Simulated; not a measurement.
System: Ga2AsP, space group R3m (No. 160), 4 atoms in the primitive cell; unstrained, a = 3.930 Å, c = 19.252 Å (hexagonal axes). The cell is sheared in the xy plane (tensor component εxy = 0.5 times the value listed). The atoms keep their fractional positions. Points keep the names of the unstrained cell; those that the strain makes unlike carry their reduced coordinates. Computed with an electronic-structure code: PBEsol, all-electron LAPW, no spin polarisation, no spin-orbit coupling, 8×8×8 k mesh.

At 0 % the lowest conduction levels at the points plotted lie 0.93 eV (Γ), 1.11 eV (F (½ 0 ½)), 1.11 eV (F (0 ½ ½)) and 1.11 eV (F (½ ½ 0)) above the valence top at Γ.

Q: How does each level move from −4 % to +4 %?

A: Γ goes from 0.82 through a maximum of 0.93 eV near 0 % to 0.82 eV, F (½ 0 ½) falls by 0.31 eV, F (0 ½ ½) rises by 0.31 eV and F (½ ½ 0) goes from 1.03 through a maximum of 1.11 eV near 0 % to 1.03 eV. Unstrained, the F points are equivalent. At −4 % the lowest conduction level is 0.85 eV at F (0 ½ ½), 1.03 eV at F (½ ½ 0) and 1.16 eV at F (½ 0 ½) above the valence top, a splitting of 0.31 eV, or 77 meV for each 1 % of strain on average.

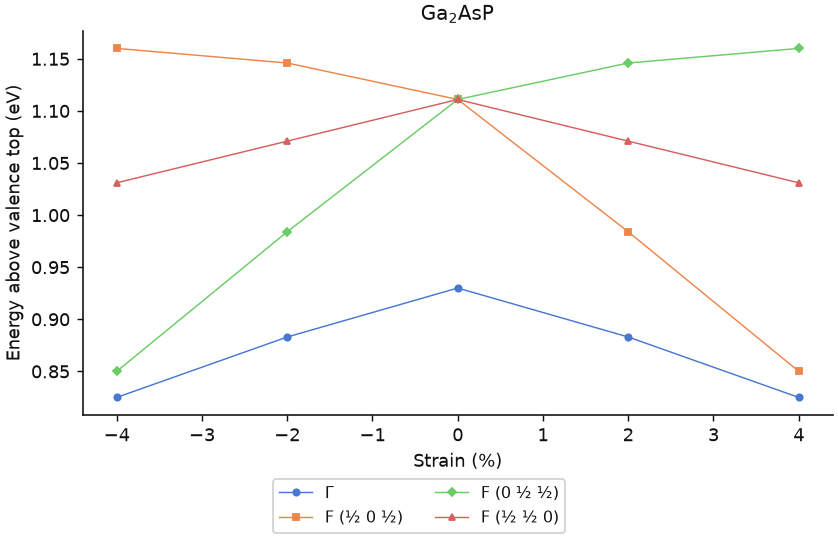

Lowest conduction level at each named k point, counted from the valence-band top at Γ.

| strain | Γ (eV) | F (½ 0 ½) (eV) | F (0 ½ ½) (eV) | F (½ ½ 0) (eV) |
| --- | --- | --- | --- | --- |
| −4 % | 0.82 | 1.16 | 0.85 | 1.03 |
| −2 % | 0.88 | 1.15 | 0.98 | 1.07 |
| 0 % | 0.93 | 1.11 | 1.11 | 1.11 |
| +2 % | 0.88 | 0.98 | 1.15 | 1.07 |
| +4 % | 0.82 | 0.85 | 1.16 | 1.03 |

Spin-orbit coupling is left out, which matters for As. LDA, GGA and most meta-GGA functionals understate gaps. The cell comes from a database of computed structures, and whether it is the stable form of this composition wasn't checked.

Cost: 5 timed runs behind this (PBEsol band structure; inputs of 4 atoms) took 24 to 91 s of wall time each (median 89 s), on 2 threads of AMD EPYC 9R45 (Zen 5). Launch command: `dft run input.yaml --threads 2 --pin off --max-ram 8192MiB --backend cpu --events-out ev --progress --plain --runs-dir out`. The hosts were shared, so the times are rough. The program was a development build.
